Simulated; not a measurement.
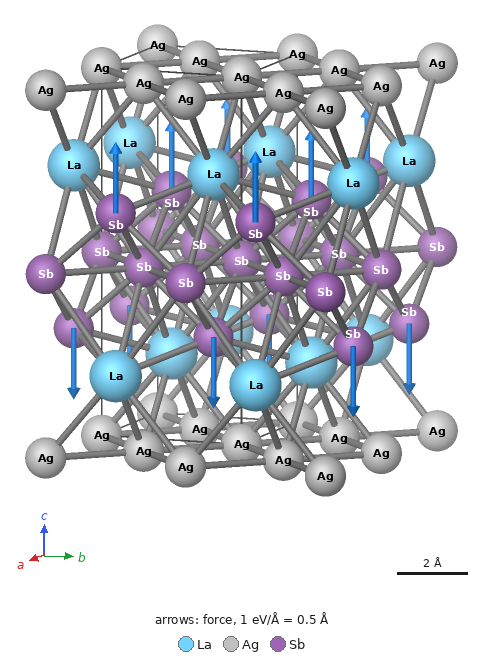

Starting geometry of a crystal of LaAgSb₂ (built on the measured structure type) with the computed forces as blue arrows. A ball-and-stick model of the cell of the calculation, repeated 2 × 2 × 1 with one cell outlined, seen slightly off an axis.

Level of theory: DFT, PBE, plane waves, PAW. Settings: plane-wave cutoff 420 eV; k-point mesh 6 × 6 × 2; occupations fermi dirac; smearing width 0.02 eV; no spin polarisation; cell and atoms relaxed; force threshold 0.005 eV/Å.

> What follows when this structure is relaxed?

It isn't relaxed: the largest force vector, on Sb atoms, is 4.19 eV/Å. The atoms end up moving mostly along the starting forces (cosine between the two patterns 0.97). The largest moves relative to the cell, 1.65 Å, are those of Sb atoms. Largest moves by element: Sb 1.65 Å, La 0.27 Å. Ag stays in place. The volume changes by +5.1 %, with a = b 4.359 → 4.430 Å (+1.6 %), c 10.787 → 10.971 Å (+1.7 %). Near-neighbour distances that change, for instance: Sb–Sb 2.905 → 4.233 Å, Ag–Sb 4.101 → 2.904 Å, Ag–La 3.342 → 3.605 Å, La–Sb 3.596 → 3.447 Å. The space group stays P4/nmm (No. 129). Over 12 accepted moves (13 points after the start) the energy falls by 799 meV per atom. The largest force component goes from 4.2 to 0.00051 eV/Å. Pressure: 11.49 GPa at the start and −0.01 GPa at the end. At 1 point the geometry stayed and the basis and grid were re-selected for the new cell (energy shift of 0.2 meV per atom at most each time).

Time and hardware: the PBE relaxation behind this (8 atoms in its input) needed 98 s (wall time) on 2 threads of AMD EPYC 7R13 (Zen 3), with a peak memory of 0.9 GiB. The command was `dft run input.yaml --threads 2 --pin off --max-ram 20275MiB --backend cpu --events-out ev --progress --plain --runs-dir out`. The host was shared, so the time is rough. The program was a development build.
